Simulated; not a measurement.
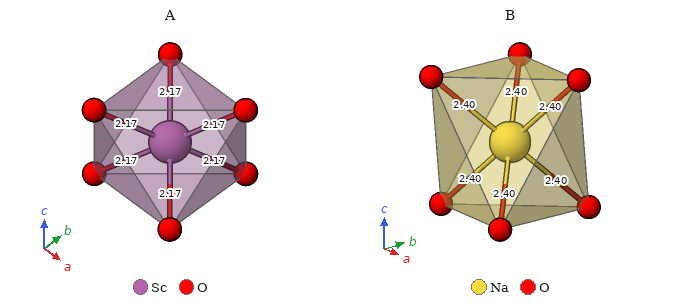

Sites of one shape (octahedron) in NaScO₂, R-3m. The shape measure S (0 to 100) is the computed least-squares distance from an ideal polyhedron; S = 0 means ideal. Origin: a calculation's input that goes back to an entry of the Crystallography Open Database (an earlier step may have relaxed or displaced it).

### Rank the polyhedra from the most regular to the most distorted, by the shape measure S.

A (ScO6, S = 0.25, bonds 2.17 Å), B (NaO6, S = 0.78, bonds 2.40 Å).

Timing: the PBE single point behind this (16 atoms in its input) took 2 s (wall time) on 4 threads of Intel Xeon Platinum 8375C (Ice Lake). The host was shared, so the time is rough. The program was a development build.
